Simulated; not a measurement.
**Single-point calculation of C (part 1 of 2)**

System: C (slab, 24 atoms in the cell).
Method: DFT PBEsol, scalar-relativistic, plane waves, PAW, no spin polarisation.

The structure derives from an entry of the Crystallography Open Database. It belongs to a series of runs on one base structure; here: (1 0 1) slab cut from the bulk. Figures and captions count atoms from 1; the log counts them from 0 in places.

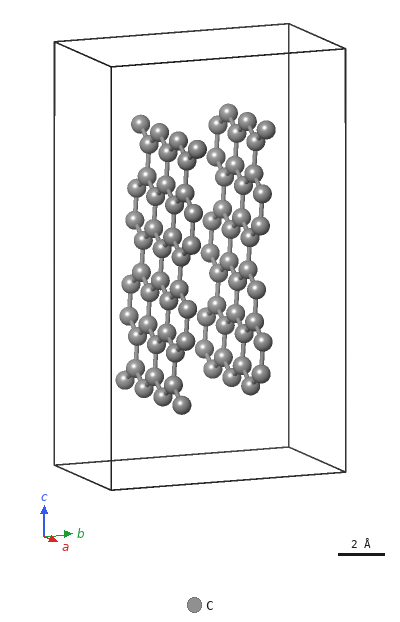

Fig. 1: The input geometry (ball-and-stick view of the 3 repeat of the cell, with the vacuum cut short, seen slightly off an axis). An atom can appear more than once, as a periodic image.

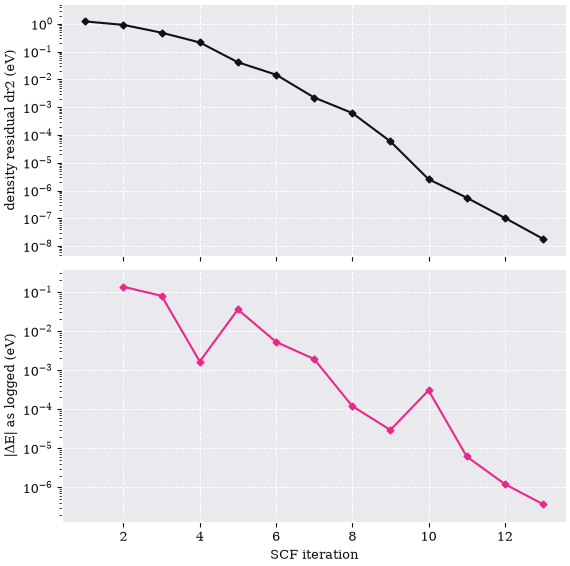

Fig. 2: Convergence of the self-consistent field: density residual dr2 and size of the energy change against the SCF iteration. The residual falls at every step.

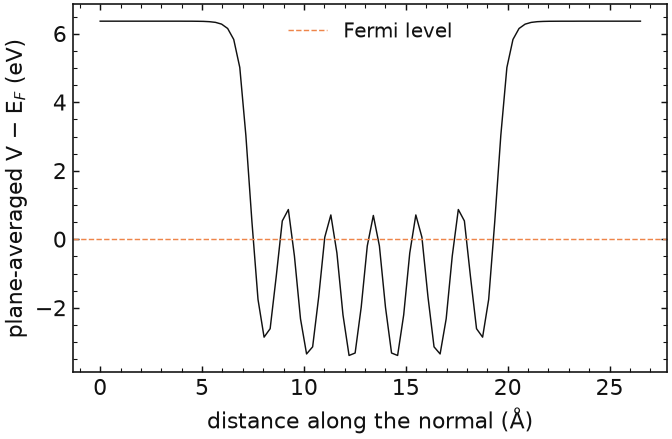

Fig. 3: Plane average of the electrostatic potential energy of an electron across the cell, from the Fermi level. The vacuum level lies 6.37 eV above the Fermi level.

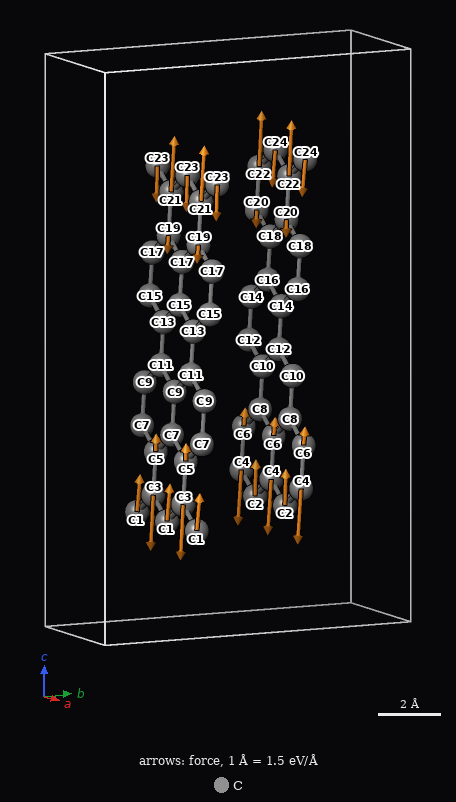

Fig. 4: Forces on the atoms as orange arrows (ball-and-stick view of the 2 repeat of the cell, with the vacuum cut short, seen slightly off an axis; atoms are numbered from 1 in the order of the input); the smallest are left out. The largest act on C4, C21 (2.85 eV/Å); C3, C22 (2.84 eV/Å); C1, C24 (1.95 eV/Å); C2, C23 (1.90 eV/Å), among others. The geometry is not a stationary point of this energy.

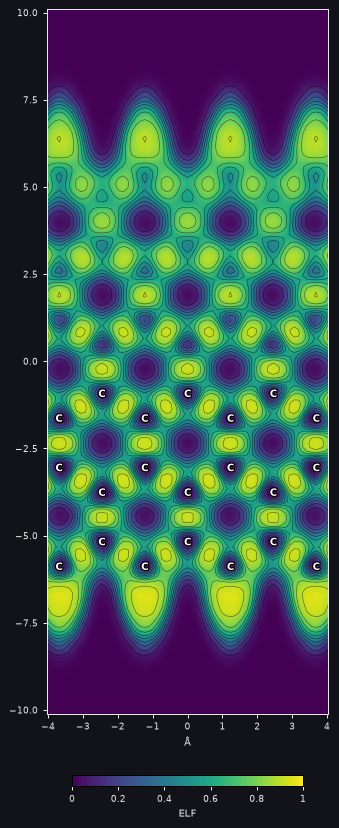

Fig. 5: Electron localisation function on the (010) plane of the calculation cell, a cut from vacuum to vacuum. Atoms in the plane: C. C–C (1.42 Å): the ELF peaks at about 0.95 between the atoms (localised, shared-pair bonding). In a PAW calculation such maps are meaningful between the atoms, not at the nuclei.

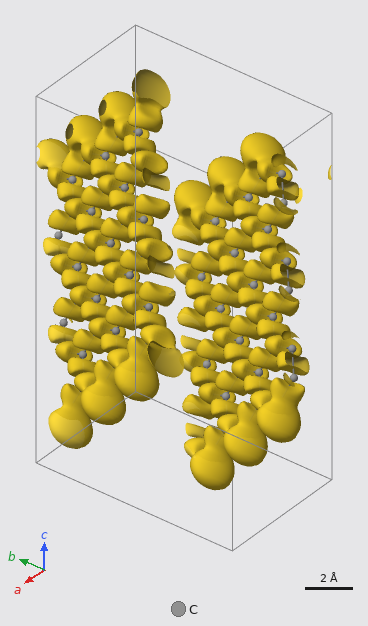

Fig. 6: Isosurface of the ELF at 0.7 (yellow), seen at an oblique angle. Core shells and regions of very low density are left out. Sticks mark near contacts.

The input and output of the run follow.

### Input file
```yaml
crystal:
  lattice:
    - [2.4589175859, 0.0, 0.0]
    - [-1.229458793, 11.1573273866, 0.0]
    - [0.0, 0.0, 26.8128146024]
  atoms:
    - { symbol: C, position: [0.9232686225, 0.8465372451, 0.2797169977] }
    - { symbol: C, position: [0.5868345339, 0.1736690678, 0.2975663154] }
    - { symbol: C, position: [0.4253079518, 0.8506159036, 0.3061360156] }
    - { symbol: C, position: [0.0888738632, 0.1777477264, 0.3239853333] }
    - { symbol: C, position: [0.4293398654, 0.8586797308, 0.3589765315] }
    - { symbol: C, position: [0.0929057768, 0.1858115535, 0.3768258492] }
    - { symbol: C, position: [0.9313791947, 0.8627583893, 0.3853955494] }
    - { symbol: C, position: [0.594945106, 0.1898902121, 0.4032448671] }
    - { symbol: C, position: [0.9354111083, 0.8708222165, 0.4382360653] }
    - { symbol: C, position: [0.5989770196, 0.1979540393, 0.456085383] }
    - { symbol: C, position: [0.4374504375, 0.8749008751, 0.4646550832] }
    - { symbol: C, position: [0.1010163489, 0.2020326978, 0.4825044009] }
    - { symbol: C, position: [0.4414823511, 0.8829647022, 0.5174955991] }
    - { symbol: C, position: [0.1050482625, 0.210096525, 0.5353449168] }
    - { symbol: C, position: [0.9435216804, 0.8870433608, 0.543914617] }
    - { symbol: C, position: [0.6070875918, 0.2141751835, 0.5617639347] }
    - { symbol: C, position: [0.947553594, 0.895107188, 0.5967551329] }
    - { symbol: C, position: [0.6111195053, 0.2222390107, 0.6146044506] }
    - { symbol: C, position: [0.4495929232, 0.8991858465, 0.6231741508] }
    - { symbol: C, position: [0.1131588346, 0.2263176692, 0.6410234685] }
    - { symbol: C, position: [0.4536248368, 0.9072496737, 0.6760146667] }
    - { symbol: C, position: [0.1171907482, 0.2343814964, 0.6938639844] }
    - { symbol: C, position: [0.9556641661, 0.9113283322, 0.7024336846] }
    - { symbol: C, position: [0.6192300775, 0.238460155, 0.7202830023] }
basis:
  ecutwfc: 420
kpoints:
  mp_grid: { grid: [14, 3, 1] }
hamiltonian:
  xc: pbesol
scf:
  occupations: { method: gaussian, width: 0.1 }
output:
  forces: true
  stress: true
  eigenvalues: true
  write_density: true
  write_potential: true
  elf: true
  volumetric_format: npy
efield:
  axis: 3
  dipole_correction: true
  ramp_width: 0.04
```

Command:
```bash
dft run input.yaml --threads 2 --pin off --max-ram 5120MiB --backend cpu --events-out ev --progress --plain --runs-dir out
```

### The program's output
```
Warning: crystal.symmetry: narrowed to the stabiliser of the k-point mesh — unitary ops 2 → 1; excluded 1 operation that carries a point of the 14×3×1 mesh (shift [0, 0, 0]) off the mesh (the run samples exactly the mesh kpoints.mp_grid names, as under crystal.symmetry.detect: false, and its converged state has the mesh's symmetry, not the crystal's; ε∞, the Born charges and the force constants of a linear response (`dielectric:` by the response, `phonons.method: dfpt`) are averaged over those of the crystal's operations that the state keeps within a tolerance, where `mesh_tensors`, `unaveraged_element` or `gamma_mean_max_change_ev_ang2` stands beside them; a row that `dielectric.field_direction` solves alone is averaged likewise, with nothing beside; a Γ-centred mesh of equal divisions is mapped onto itself by every operation and keeps the whole group, as does a half-shifted one under kpoints.further_shifts: images)
Engine: dft, x86_64-unknown-linux-gnu
Pseudopotentials: kind: paw
Pseudopotential: C, paw, valence charge 4, recommended cutoff 420 eV (normal), C.paw
Functional definition: PBEsol
  exchange = pbesol_x
  correlation = pbesol_c
Crystal: 24 atoms, lattice volume = 735.608 Å³
Basis set: ecut = 420 eV, 14321 PW (Γ), exchange–correlation on 36×160×360 points (8 copies of the dense FFT grid, shifted against one another)
Bands: 72, of which v1, the nominal top of the filled ones, is band 48 counted from 1 (47 counted from 0)
Symmetry: 1 space group operations
k-points: 22 of 42 (time reversal used)
Non-local potential: C, projectors of the file, l = 0: 2, l = 1: 2, l = 2: 1
PAW form: soft (Blöchl's): semilocal exchange-correlation on the pseudo side does not see the compensation charge
PAW frozen core: C, regenerated for the run's functional, and the local potential with it (the file was generated under x = pbe(κ = 0.804, μ = 0.2195149727645171), c = pbe(β = 0.06672455060314922))
PAW one-centre angular grid: C, 110 points (default); XC on 64 Gauss nodes
Initial density: superposition of atomic densities (neutral atoms: chi_scale 0, normalization atom), corrected by the library's trained network
Initial wavefunctions: pseudopotential atomic-orbital guess
Functional: x = pbesol(κ = 0.804, μ = 0.12345679012345678), c = pbesol(β = 0.046)
```

Run time: the PBEsol single point behind this (24 atoms in its input) needed 31 s of wall time on 2 threads of AMD EPYC 9R45 (Zen 5), with a peak memory of 1.5 GiB. The host was shared with other jobs. The program was a development build.
